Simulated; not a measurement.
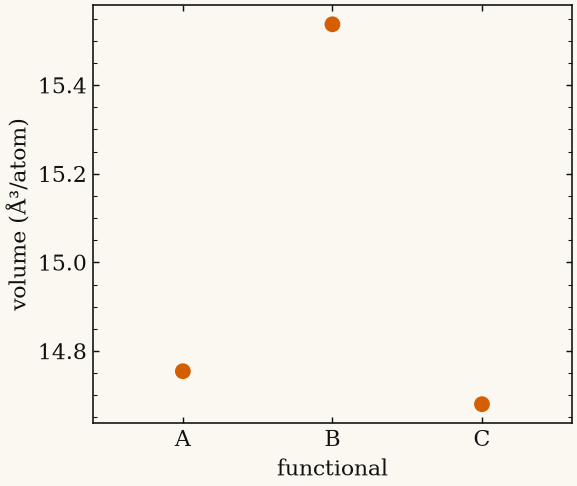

The plot gives the computed volume by functional for SiO₂, space group I-42d (No. 122). The labels are replaced by letters. In alphabetical order the cases are: LDA; PBE; PBE+D3(BJ).

The cell holds 6 atoms.

Method: volume and cell lengths of one structure relaxed by several density functionals; plane waves with PAW datasets, Γ-centred k mesh. All runs: no spin polarisation.

| setting | value |
| --- | --- |
| occupations | Gaussian |
| smearing width | 0.02 eV |

The space group named is that of the starting cell.

Question: Which letter stands for which functional?

Answer: A: LDA (14.8 Å³/atom); B: PBE (15.5 Å³/atom); C: PBE+D3(BJ) (14.7 Å³/atom).

Run times: 3 of the runs behind this (inputs of 6 atoms) took 17 to 80 s of wall time each, on one thread of Arm Neoverse V1. The hosts were shared with other jobs. The program was a development build.
